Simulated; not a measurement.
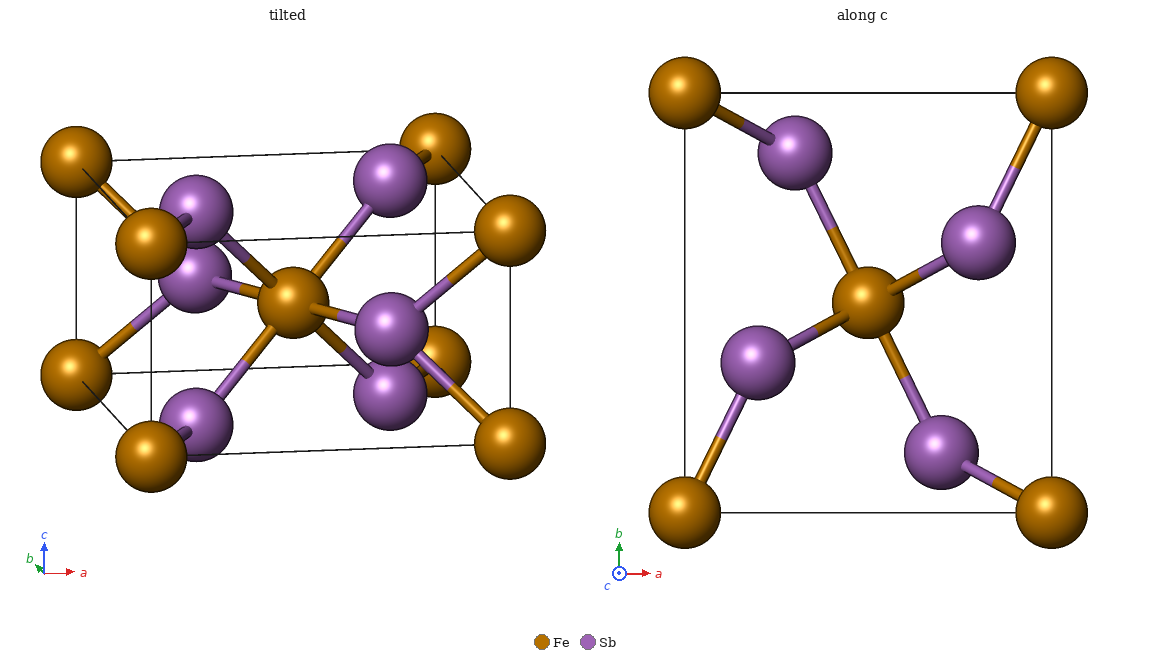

Crystal structure, ball-and-stick style, seen slightly off an axis and along the c axis. The frame is the conventional unit cell; atoms at its boundary are shown with their periodic copies.

> Determine the stoichiometry.

FeSb2. The cell holds 2 Fe, 4 Sb, counting shared atoms by their share.

> Lattice type?

Primitive orthorhombic.

> Which of the 230 space groups is it?

Pnnm (No. 58), with Fe on 2a and Sb on 4g.

> Which atoms are bonded to Fe?

Six Sb in a distorted octahedral arrangement.

> In how many dimensions do the bonds extend?

The bonds build a three-dimensional framework.

Starting structure: a structure as deposited in the Crystallography Open Database. Earlier steps of the study, as a rule a relaxation of our own, may have changed the cell and positions, so they can lie some per cent off the listed ones. It went into a calculation with the program.

Run time: a run of the r2SCAN single point behind this (6 atoms in its input) took 82 s on 4 threads of Arm Neoverse V2, with a peak memory of 1.4 GiB. The host was shared, so the time is rough. The program was a development build.
